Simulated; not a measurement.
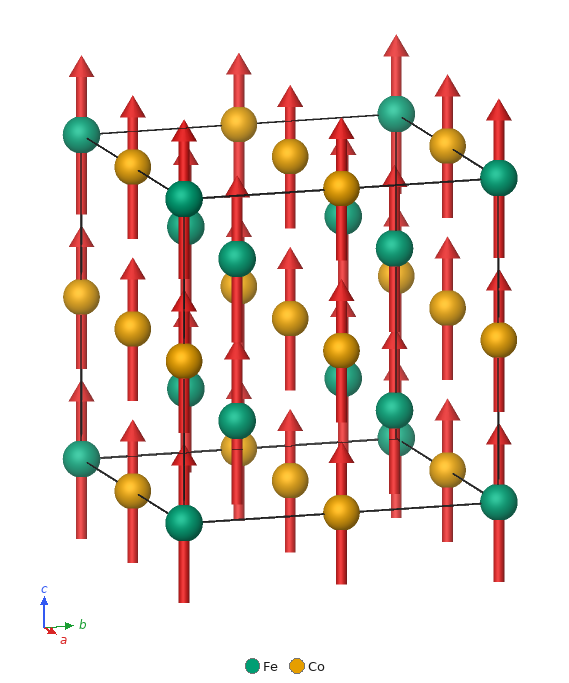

Drawn in the spheres-only manner and seen slightly off an axis. Thin lines show the simulation cell, with boundary atoms drawn in all their periodic places. Arrows are the site magnetic moments above 0.25 μB; longer means larger, and red and blue are up and down (without spin-orbit coupling the axis itself is arbitrary).

This is the state reached for Fe9Co7. Electronic-structure method: unnamed code, DFT PBEsol, scalar-relativistic, plane waves, PAW. Parameters: a basis cut at 420 eV, the zone sampled with 6×6×6 points, Gaussian smearing of 0.1 eV, collinear spins.

What order do the moments form, and how large are they?

Answer. Ferromagnetic (within this cell). Site moments: 9 Fe +2.5 to +2.8 μB and 7 Co +1.8 μB. The net spin moment of the whole cell is 37.3 μB, including what lies between the atoms and on sites without an arrow.

Provenance: a structure listed in the Materials Project. The cell was then strained or its atoms displaced on purpose. The atoms were relaxed in a fixed cell with the program, DFT PBEsol, scalar-relativistic, plane waves, PAW.

At this level of theory the run's own cell isn't at rest (stretched, at -17 GPa), so its distances can differ from those at equilibrium, the more so the softer the solid, and its magnetic state may change on relaxation.

Time and hardware: the PBEsol relaxation behind this (16 atoms in its input) took 45 s on 4 threads of Intel Xeon 6975P-C (Granite Rapids), with a peak memory of 1.8 GiB. Command: `dft run input.yaml --threads 4 --pin off --max-ram 10240MiB --backend cpu --events-out ev --progress --plain --runs-dir out`. The host was shared, so the time is rough. The program was a development build.
